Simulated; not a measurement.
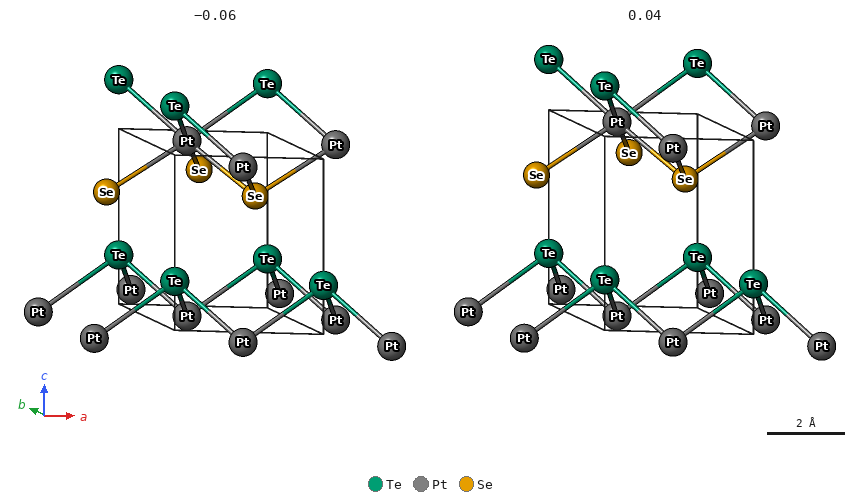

Solid TePtSe (set up in P3m1), under strain along c alone (the other axes held, atoms relaxed), with energies (extrapolated to zero smearing) counted from the relaxed crystal, which is the row at zero. The picture shows the first and the last member. A ball-and-stick model of the cell of the calculation, seen slightly off an axis.

Computed with an electronic-structure code: DFT PBEsol, scalar-relativistic, plane waves, PAW. Set-up: plane-wave cutoff 420 eV; k-point mesh 12 × 12 × 8; occupations gaussian; smearing width 0.1 eV; no spin polarisation; atoms relaxed in a fixed cell; force threshold 0.008 eV/Å.

```tsv
strain	energy (meV/atom)	a (Å)	c (Å)
−0.06	21.09	3.912	4.650
−0.04	?	?	?
−0.02	2.01	3.912	4.848
0.0	0.00	3.912	4.947
0.02	1.66	3.912	5.046
0.04	6.04	3.912	5.145
```

Fill in the missing row.

Answer. A parabola through three neighbouring rows (−0.06, −0.02, 0.0) gives, with Lagrange weights, (0.3333)(21.09) + (1.0000)(2.01) + (−0.3333)(0.00) = 9.04 meV/atom. The calculation gives 8.64 meV/atom (a = 3.912 Å, c = 4.749 Å). The estimate is 0.40 meV/atom too high. From the first member to the last: Pt–Se 2.558 → 2.581 Å, Pt–Te 2.631 → 2.651 Å.

The whole series:

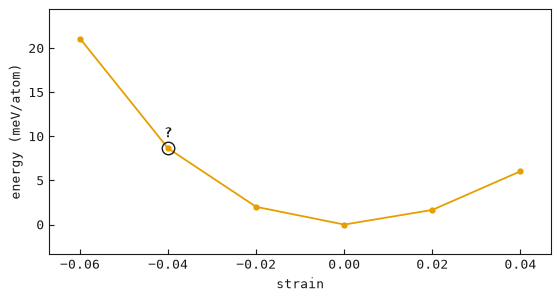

Wall-clock times with 3 atoms in the input, where recorded: PBEsol single point, 21 s; PBEsol relaxation (5 runs), 65 to 88 s each. They ran on one thread (processor not recorded). Launch command of the longest: `dft run input.yaml --threads 1 --pin off --max-ram 1331MiB --backend cpu --events-out ev --progress --plain --runs-dir out`. Each time covers all that its run computed. The program was a development build.
